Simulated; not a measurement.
Consider In16BiSb15 (cell with a defect).

```
In Bi Sb
1.0
    -6.63322   -6.63322    6.63322
     6.63322   -6.63322   -6.63322
     6.63322    6.63322    6.63322
In Bi Sb
16 1 15
Direct
  0.25000 0.75000 0.99431
  0.99431 0.75000 0.25000
  0.49898 0.49920 0.99920
  0.25000 0.49431 0.25000
  0.99920 0.49920 0.49898
  0.74978 0.75000 0.50080
  0.50080 0.75000 0.74978
  0.99920 0.99898 0.99920
  0.75022 0.25022 0.00102
  0.50080 0.24978 0.25000
  0.25000 0.24978 0.50080
  0.00102 0.25022 0.75022
  0.75022 0.50102 0.75022
  0.74978 0.00080 0.25000
  0.50569 0.00569 0.50569
  0.25000 0.00080 0.74978
  0.25000 0.75000 0.25000
  0.99957 0.75000 0.50107
  0.50107 0.49957 0.25000
  0.25000 0.49957 0.50107
  0.99893 0.49893 0.74850
  0.75000 0.75000 0.75000
  0.50107 0.75000 0.99957
  0.99957 0.00107 0.25000
  0.75000 0.25000 0.25000
  0.50043 0.25150 0.50043
  0.25000 0.25000 0.75000
  0.99893 0.24850 0.99893
  0.74850 0.49893 0.99893
  0.75150 0.00043 0.50043
  0.50043 0.00043 0.75150
  0.25000 0.00107 0.99957
```

Computed with DFT PBE, scalar-relativistic, plane waves, PAW.

Predict the valence pseudo-density and electron localisation function between the atoms.

In–Sb (2.86 Å): ρ at the midpoint is about 0.33 e/Å³; the ELF peaks at about 0.65 between the atoms.
In–Bi (2.94 Å): ρ at the midpoint is about 0.31 e/Å³; the ELF reaches about 0.55 near the midpoint.

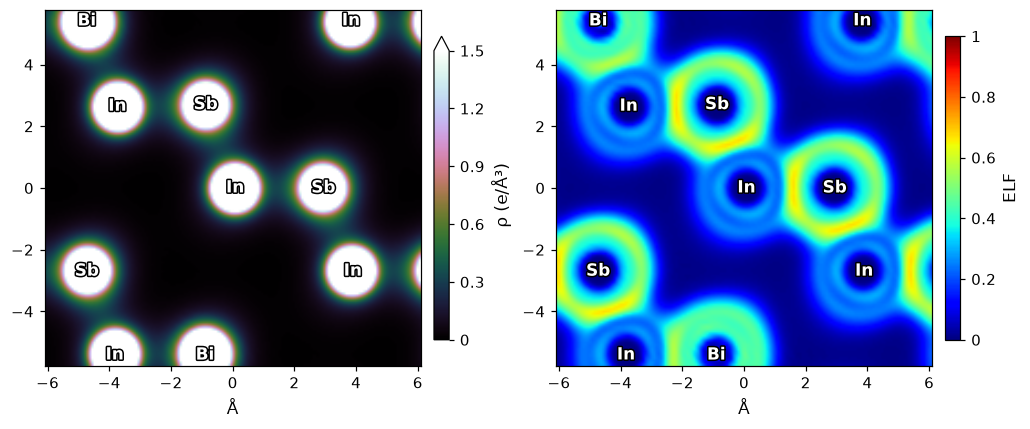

Computed valence pseudo-density and electron localisation function on the (001) plane of the calculation cell, in this order. 

The density is the valence pseudo-density of a PAW calculation; it isn't the true density close to the nuclei.

Time and hardware: the PBE relaxation behind this (32 atoms in its input) took 3.5 min (wall time) on 4 threads of Intel Xeon Platinum 8259CL (Skylake/Cascade Lake), with a peak memory of 5.1 GiB. Launch command: `dft run input.yaml --threads 4 --pin off --max-ram 10240MiB --backend cpu --events-out ev --progress --plain --runs-dir out`. The host was shared with other jobs. The program was a development build.
